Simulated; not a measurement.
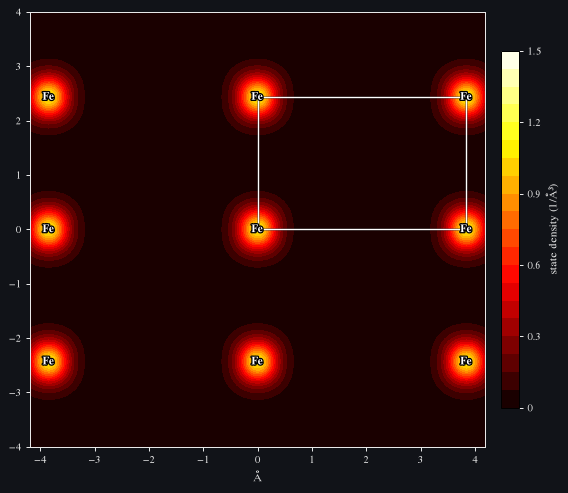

Figure. Fe. Density of the Kohn–Sham states from −1.2 to 0.0 eV about the Fermi level (the filled states just under the Fermi level), scaled to one electron a cell: a map on the (11̄0) plane of the conventional cell.

Space group P6_3/mmc; the calculation finds a residual pressure of about −11 GPa at this fixed cell; computed without spin polarisation. This isn't the usual form at ambient conditions. The cell comes from a database of computed structures, not from a measurement.

Theory: DFT LDA, scalar-relativistic, plane waves, PAW.

The plotted fields are those of the smooth pseudo-waves, so they aren't physical inside the PAW spheres.

```
Fe
1.0
     2.43416    0.00000    0.00000
    -1.21708    2.10804    0.00000
     0.00000    0.00000    3.84193
Fe
2
Cartesian
  0.0000 1.4054 0.9605
  1.2171 0.7027 2.8815
```

Question: Describe these states.

Answer: Löwdin projections on the PAW files' atomic orbitals give Fe 3d (over 95 %).

The run took 3.1 s on 1 thread of Arm Neoverse V2, on a shared host, peak memory 0.32 GiB.
